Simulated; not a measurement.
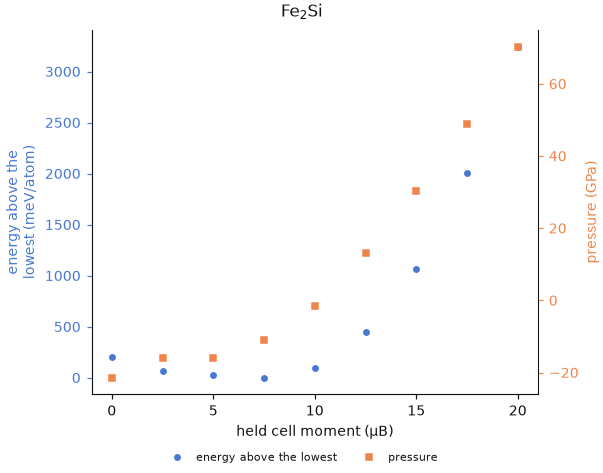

Method: fixed-spin-moment curve at fixed atoms: the total collinear moment of the cell is held, energies count from the lowest point of the curve, pressure is positive in compression; plane-wave DFT of a periodic cell. Level: PBE, collinear spin.

| setting | value |
| --- | --- |
| cell charge | 0 e |
| exact exchange fraction | 0 |
| potentials | PAW default |
| wave cutoff | 420 eV |
| k mesh | 12x12x8 |
| occupation rule | Gaussian |
| occupation width | 0.1 eV |

Cell as given: a = 4.052 Å, b = 4.052 Å, c = 5.085 Å, α = 90.00°, β = 90.00°, γ = 120.00°; 6 atoms.

Figure. Energy above the lowest and pressure against held cell moment for Fe₂Si, space group P-3m1 (No. 164).

The energy above the lowest is 200 meV/atom at held cell moment 0.0 μB and 3244 meV/atom at 20.0 μB; the lowest computed point is at held cell moment 7.5 μB (0 meV/atom). The pressure goes from −21.4 GPa at held cell moment 0.0 μB to 70.3 GPa at 20.0 μB, not monotonically, and changes sign near 10.3 μB.

Caveats: one run started without moments.

Cost: 9 timed runs behind this (PBE single point; inputs of 6 atoms) took 37 s to 1.9 min of wall time each (median 88 s), on one thread of Arm Neoverse V1. Launch command: `dft run input.yaml --threads 1 --pin off --max-ram 2560MiB --backend cpu --events-out ev --progress --plain --runs-dir out`. The hosts were shared, and the program was a development build.
